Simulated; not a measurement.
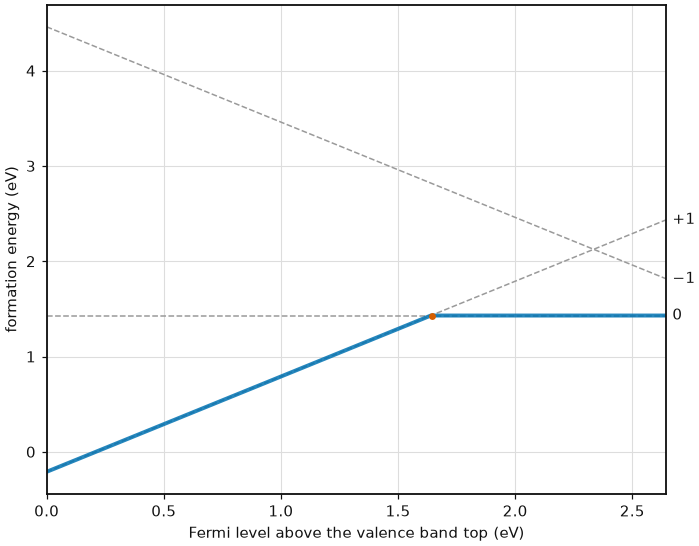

The picture above shows the formation energy of each charge state against the Fermi level for substitution (removed Ga, added Cr) in AlGaN₂. The thick line follows the lowest charge state; the axis spans the host's computed gap.

The given structure:
```
CELL_PARAMETERS angstrom
3.16830 0.00000 0.00000
0.00000 3.16830 0.00000
0.00000 0.00000 4.46310
ATOMIC_POSITIONS crystal
Al 0.50000 0.50000 0.50000
Ga 0.00000 0.00000 0.00000
N 0.50000 0.00000 0.73830
N 0.00000 0.50000 0.26170
```

Method: charge states of a point defect in a periodic supercell, each relaxed, energies over the elements' standard states with the Fermi level at the host's valence band top, point-charge and potential alignment terms added, no band filling term, levels over that top; plane waves with PAW datasets; energies extrapolated to zero smearing. Level: PBE, allowed.

host atoms in supercell 16; wave cutoff 420 eV; k mesh 5×5×5; occupations Gaussian; smearing width 0.01 eV; k shift (0, 0, 0) (mesh steps); start displacement 0 Å; defect kind substitution; removed element Ga; added element Cr; defect place (0, 0, 0) (fraction of the host cell vector); host gap 2.645 eV; static dielectric xx yy zz (9.62, 9.62, 9.67).

At which Fermi levels does the stable charge change?

The stable charge changes at 1.64 eV (+1/0) above the valence band top.

Which charge is stable in p-type, intrinsic and n-type conditions?

Of the charges run, the lowest is +1 at the valence band top, +1 at mid-gap and 0 at the conduction band bottom, 2.65 eV higher.

What is the formation energy at mid-gap?

With the Fermi level at mid-gap the formation energy is 1.1 eV against the elements' standard states.

Note: a crossing between the sampled k points may be missed; another magnetic order may lie lower; charged cell in a neutralising background; coarse k mesh; narrow smearing for a metal; odd k mesh can miss points on the zone edge; potential alignment in doubt; small supercell; symmetry that the supercell leaves at the site kept.

Wall times with 16 atoms in the input: PBE single point, 4.4 s; PBE relaxation (3 runs), 39 to 48 s each. They ran on 4 threads of Intel Xeon 6975P-C (Granite Rapids). Launch command: `dft run input.yaml --threads 4 --pin off --max-ram 8192MiB --backend cpu --events-out ev --progress --plain --runs-dir out`. Each time covers all that its run computed. The machines were shared, and the program was a development build.
